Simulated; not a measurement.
System: CrB.

Input

```
crystal:
  lattice:
    - [1.4624173704, -3.9183625959, 0.0]
    - [1.4624173704, 3.9183625959, 0.0]
    - [0.0, 0.0, 2.914168791]
  atoms:
    - { symbol: Cr, position: [0.8547344154, 0.1452655846, 0.25] }
    - { symbol: Cr, position: [0.1452655846, 0.8547344154, 0.75] }
    - { symbol: B, position: [0.5645764167, 0.4354235833, 0.25] }
    - { symbol: B, position: [0.4354235833, 0.5645764167, 0.75] }
basis:
  ecutwfc: 420
kpoints:
  mp_grid: { grid: [16, 16, 14] }
  band_path:
    path:
      - [[0.0, 0.0, 0.0], [-0.5, 0.5, 0.0], [-0.28482358, 0.71517642, 0.0]]
      - [[0.28482358, 0.28482358, 0.0], [0.0, 0.0, 0.0], [0.0, 0.0, 0.5], [0.28482358, 0.28482358, 0.5]]
      - [[-0.28482358, 0.71517642, 0.5], [-0.5, 0.5, 0.5], [-0.5, 0.5, 0.0]]
      - [[0.0, 0.0, 0.0], [0.0, 0.5, 0.0], [0.0, 0.5, 0.5], [0.0, 0.0, 0.5], [-0.5, 0.5, 0.5]]
    npoints: 14
hamiltonian:
  xc: lda
scf:
  occupations: { method: gaussian, width: 0.1 }
  n_extra_bands: 10
output:
  forces: true
  stress: true
  eigenvalues: true
  populations: true
  dos: { projected: true, de: 0.02, nscf_kmesh: { grid: [24, 24, 21] } }
  bader: true
  write_density: true
  write_potential: true
  elf: true
  volumetric_format: npy
```

Run with:

```sh
dft run input.yaml --threads 1 --pin off --max-ram 2560MiB --backend cpu --events-out ev --progress --plain --runs-dir out
```

Below, planes, directions and counts refer to the conventional cell (a = 2.92 Å, b = 7.84 Å, c = 2.91 Å, α = 90.00°, β = 90.00°, γ = 90.00°).

Space group Cmcm; computed pressure about −15 GPa in this cell; computed without spin polarisation.

Theory: DFT LDA, scalar-relativistic, plane waves, PAW.

Predict the valence pseudo-density and electron localisation function between the atoms.

B–B (1.77 Å): ρ is about 0.75 e/Å³ halfway; the ELF peaks at about 0.80 between the atoms.
Cr–B (2.27 Å): the density is about 0.42 e/Å³ at the midpoint; the ELF peaks at about 0.70 in the valence shell of B, 0.8 Å from its nucleus, and is about 0.30 at the midpoint.
Bader's partition of the density gives Cr +0.69 and B −0.69 e.

Does the calculation make it a metal, or give it a gap?

It has no gap at the Fermi level in this calculation.

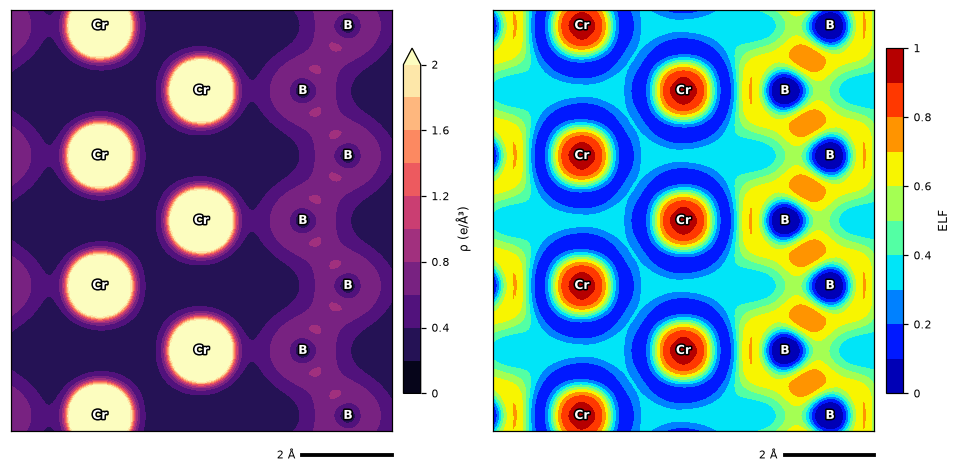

Computed valence pseudo-density and electron localisation function on the (100) plane of the conventional cell, in this order. 

The density is the valence pseudo-density of a PAW calculation; it isn't the true density close to the nuclei.

Cost: the LDA single point behind this (4 atoms in its input) needed 2.1 min of wall time on one thread of Arm Neoverse V1. The host was shared, and the program was a development build.
